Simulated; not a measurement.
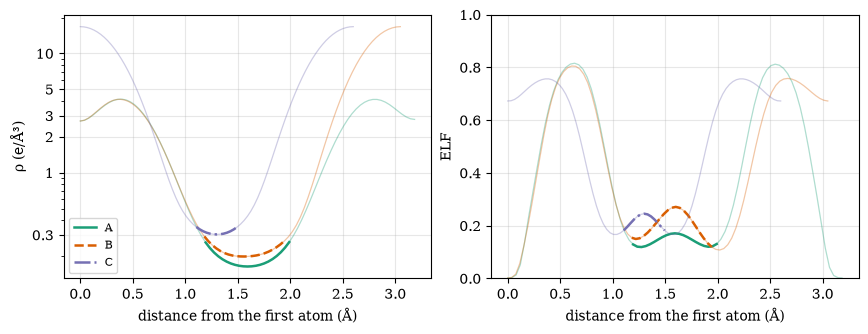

ZrV2. Valence pseudo-density and electron localisation function along straight lines between neighbouring atoms. Thin, pale parts lie inside the atomic spheres.

Space group Fd-3m; started from the database_227 prototype, which need not be the ambient phase; computed without spin polarisation.

Theory: DFT PBE, scalar-relativistic, plane waves, PAW.

In a PAW calculation such maps are meaningful between the atoms, not at the nuclei.

> Which curve belongs to which contact (V–V, Zr–V and Zr–Zr)? The first atom named is at distance zero.

Curve A: Zr–Zr (3.18 Å): the density is about 0.16 e/Å³ at the midpoint; the ELF is about 0.15 at the midpoint: no shared electron pair shows on this line. Curve B: Zr–V (3.05 Å): the density is about 0.2 e/Å³ at the midpoint; the ELF is about 0.25 at the midpoint; no shared electron pair shows on this line. Curve C: V–V (2.60 Å): the density is about 0.3 e/Å³ at the midpoint; the ELF is about 0.25 at the midpoint (no localised pair shows between them).

The PBE cell relaxation behind this (6 atoms in its input) took 43 s of wall time on one thread of AMD EPYC 7B13 (Zen 3), with a peak memory of 0.56 GiB. The host was shared with other jobs. The program was a development build.
